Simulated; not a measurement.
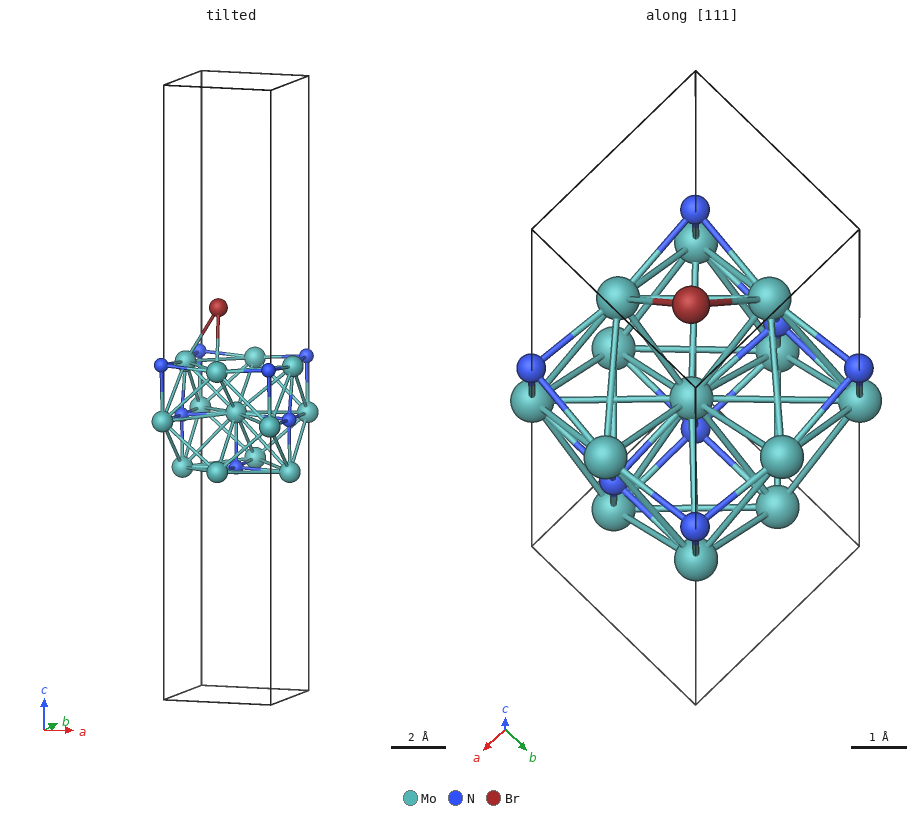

Ball-and-stick representation of a periodic structure, projected slightly off an axis and along [111]. Thin lines show the simulation cell, with boundary atoms drawn in all their periodic places. Cell: a = 4.253 Å, b = 4.253 Å, c = 23.186 Å, α = 90.00°, β = 90.00°, γ = 90.00°.

It has the composition Mo$_{6}$BrN$_{3}$. With Z = 1, the cell contains 6 Mo, 1 Br, 3 N.

The model was built from a structure based on an entry of the Crystallography Open Database, from which, or from its relaxed cell, a slab was cut and an adsorbate added. The atoms were relaxed in a fixed cell with DFT PBE, scalar-relativistic, plane waves, PAW, but for three held in place.

Some atoms or directions were held in place while the rest relaxed, and force components of up to 1.7 eV/Å remain.

The PBE relaxation behind this (10 atoms in its input) took 5.4 min on 2 threads of Arm Neoverse V1, with a peak memory of 0.91 GiB. The host was shared with other jobs. The program was a development build.
